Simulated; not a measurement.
A periodic structure is given below.

```cif
data_structure
_symmetry_space_group_name_H-M 'P m'
_symmetry_Int_Tables_number 6
_cell_length_a 6.5666
_cell_length_b 8.8916
_cell_length_c 6.5666
_cell_angle_alpha 90.000
_cell_angle_beta 90.000
_cell_angle_gamma 90.000
_cell_volume 383.41
loop_
_atom_site_label
_atom_site_type_symbol
_atom_site_symmetry_multiplicity
_atom_site_Wyckoff_symbol
_atom_site_fract_x
_atom_site_fract_y
_atom_site_fract_z
_atom_site_occupancy
Ti1 Ti 2 c 0.23484 0.67654 0.19041 1
Ti2 Ti 1 a 0.22232 0.00000 0.20374 1
Ti3 Ti 2 c 0.72924 0.66843 0.69635 1
Ti4 Ti 1 a 0.70920 0.00000 0.66933 1
Ti5 Ti 2 c 0.73274 0.83388 0.17595 1
Ti6 Ti 1 b 0.70086 0.50000 0.21099 1
Ti7 Ti 2 c 0.21683 0.83323 0.69697 1
Ti8 Ti 1 b 0.24020 0.50000 0.67521 1
O1 O 2 c 0.41785 0.83478 0.18498 1
O2 O 1 b 0.41160 0.50000 0.18819 1
O3 O 2 c 0.91787 0.83302 0.68707 1
O4 O 1 b 0.91913 0.50000 0.70091 1
O5 O 1 a 0.22091 0.00000 0.48822 1
O6 O 2 c 0.21732 0.33547 0.48289 1
O7 O 1 a 0.72310 0.00000 0.99075 1
O8 O 2 c 0.71584 0.33284 0.99211 1
O9 O 1 a 0.22261 0.00000 0.87768 1
O10 O 2 c 0.22749 0.33402 0.87721 1
O11 O 1 a 0.72435 0.00000 0.37787 1
O12 O 2 c 0.72682 0.33387 0.38152 1
O13 O 2 c 0.02963 0.83324 0.18118 1
O14 O 1 b 0.01744 0.50000 0.14966 1
O15 O 2 c 0.52700 0.83335 0.68230 1
O16 O 1 b 0.52858 0.50000 0.67924 1
H1 H 1 b 0.00000 0.50000 0.00000 1
```

Say what kind of structure these coordinates give.

Chemical formula Ti12HO24. The cell comprises 1 formula unit: 12 Ti, 1 H, 24 O.

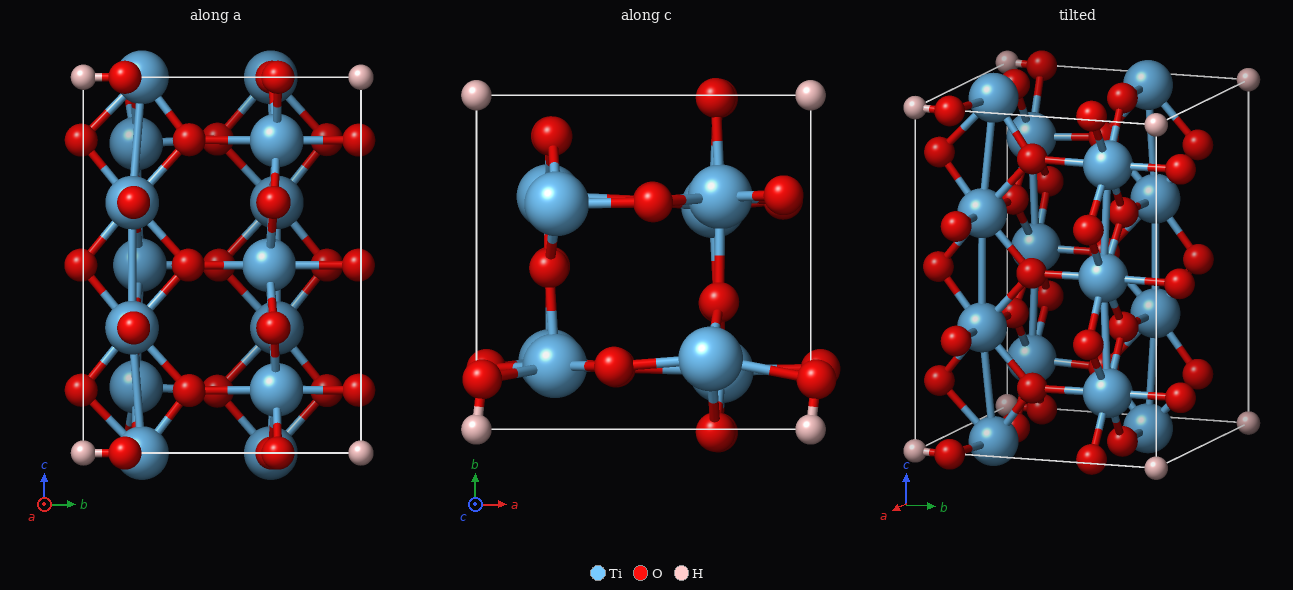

Structure drawing (ball-and-stick), viewed along the a axis, along the c axis and slightly off an axis. Atoms at the boundary of the simulation cell (the box) are drawn once for each face, edge or corner they touch.

It goes back to a structure listed in the Materials Project, repeated into a supercell with a point defect put in. Later steps of the study changed the cell or its atoms. The atoms were relaxed in a fixed cell with DFT PBE, scalar-relativistic, plane waves, PAW.

The PBE relaxation behind this (37 atoms in its input) took 3.4 min of wall time on 4 threads of Arm Neoverse V1, with a peak memory of 1.5 GiB. The command was `dft run input.yaml --threads 4 --pin off --max-ram 10240MiB --backend cpu --events-out ev --progress --plain --runs-dir out`. The host was shared, so the time is rough. The program was a development build.
